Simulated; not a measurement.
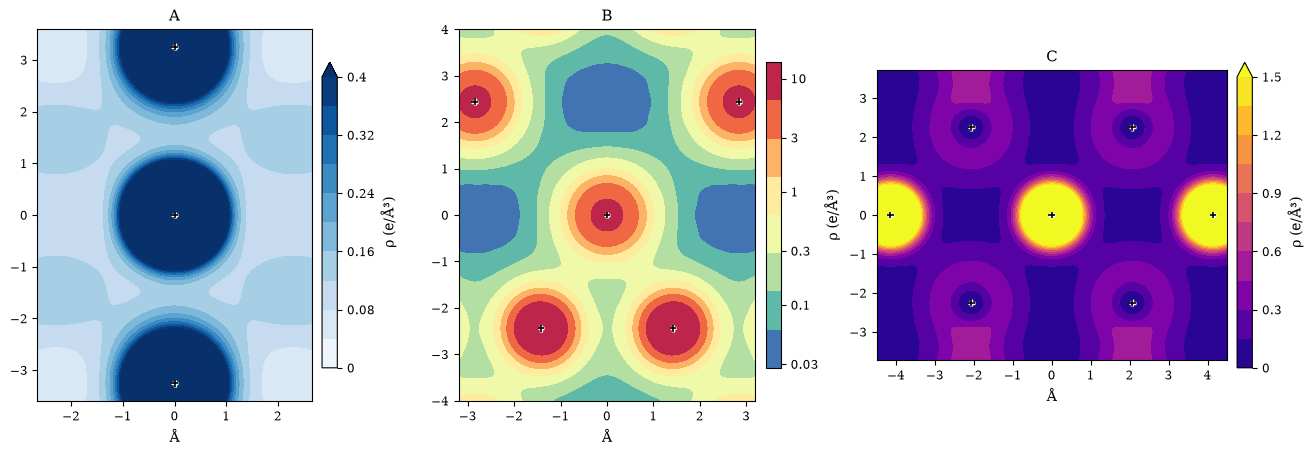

The valence charge density (pseudo) of 3 systems, each on a plane through atoms (crosses mark nuclei in the plane).

Method: DFT, PBEsol, PAW with the program's default frozen-core files, scalar-relativistic.

System 1: BiPd, the (110) plane of the conventional cell. Space group P6₃/mmc.

```
Bi Pd
1.0
     4.23000    0.00000    0.00000
    -2.11500    3.66329    0.00000
     0.00000    0.00000    5.69000
Bi Pd
2 2
Direct
  0.33333 0.66667 0.25000
  0.66667 0.33333 0.75000
  0.00000 0.00000 0.00000
  0.00000 0.00000 0.50000
```

System 2: YSi₂, the (110) plane of the conventional cell. Space group P6/mmm; changed on purpose from its base cell (equal xx and yy strain of +2 %, PAW files); computed pressure about 4 GPa in this cell; computed without spin polarisation.

```cif
data_structure
_symmetry_space_group_name_H-M 'P 1'
_symmetry_Int_Tables_number 1
_cell_length_a 3.9066
_cell_length_b 3.9066
_cell_length_c 4.1400
_cell_angle_alpha 90.000
_cell_angle_beta 90.000
_cell_angle_gamma 120.000
_cell_volume 54.72
loop_
_atom_site_label
_atom_site_type_symbol
_atom_site_fract_x
_atom_site_fract_y
_atom_site_fract_z
_atom_site_occupancy
Y1 Y 0.00000 0.00000 0.00000 1
Si1 Si 0.33333 0.66667 0.50000 1
Si2 Si 0.66667 0.33333 0.50000 1
```

System 3: YIn₃, the (101) plane of the conventional cell. Space group Pm-3m.

**Match each panel to its system.**

Panel A is system 3, YIn₃: the plane holds Y and In. Y–In (3.25 Å): ρ at the midpoint is about 0.14 e/Å³. Panel B is system 1, BiPd: the plane holds Bi and Pd. Bi–Pd (2.83 Å): ρ at the midpoint is about 0.32 e/Å³. Panel C is system 2, YSi₂: the plane holds Y and Si. Y–Si (3.06 Å): the density is about 0.18 e/Å³ at the midpoint.

Run times: 3 timed runs behind this (inputs of 3 to 4 atoms) needed 8.6 to 37 s of wall time each, on one thread of Arm Neoverse V1 or Arm Neoverse V2. Launch command: `dft run input.yaml --threads 1 --pin off --max-ram 4096MiB --backend cpu --events-out ev --progress --plain --runs-dir out`. The hosts were shared with other jobs. The program was a development build.
